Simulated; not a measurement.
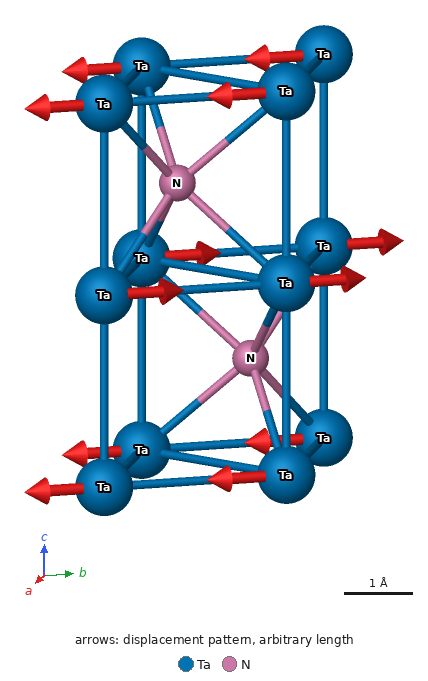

One vibrational mode of crystalline TaN relaxed at 18 GPa at the zone centre. The red arrows give the relative displacements of the atoms. Style: ball-and-stick. Shown: the cell of the calculation, slightly off an axis.

Level of theory: DFT PBE, scalar-relativistic, plane waves, PAW.

Input
```yaml
crystal:
  lattice:
    - [2.8675974833, 0.0, 0.0]
    - [-1.4337987416, 2.4834122683, 0.0]
    - [0.0, 0.0, 5.8276621228]
  atoms:
    - { symbol: Ta, position: [0.0, 0.0, 0.0] }
    - { symbol: Ta, position: [0.0, 0.0, 0.5] }
    - { symbol: "N", position: [0.3333333333, 0.6666666667, 0.25] }
    - { symbol: "N", position: [0.6666666667, 0.3333333333, 0.75] }
basis:
  ecutwfc: 420
kpoints:
  mp_grid: { grid: [18, 18, 8] }
hamiltonian:
  xc: pbe
scf:
  occupations: { method: fermi_dirac, width: 0.15 }
output:
  eigenvalues: true
phonons:
  method: dfpt
  eigenvectors: true
```

Command:
```bash
dft run input.yaml --threads 1 --pin off --max-ram 3072MiB --backend cpu --events-out ev --progress --plain --runs-dir out
```

The frequencies depend somewhat on the k-mesh and the smearing.

**Describe the mode and give its frequency.**

This is the E₂u mode (doubly degenerate; one member of the set is drawn) at 153 cm⁻¹, the lowest optical level, silent by symmetry (neither infrared- nor Raman-active). The N atoms stay at rest; atoms of one kind move against one another, with no net shift of their sublattice.

Run time: the PBE phonon run behind this needed 6 min of wall time on one thread of Intel Xeon Platinum 8259CL (Skylake/Cascade Lake), with a peak memory of 2.1 GiB. The host was shared, so the time is rough. The program was a development build.
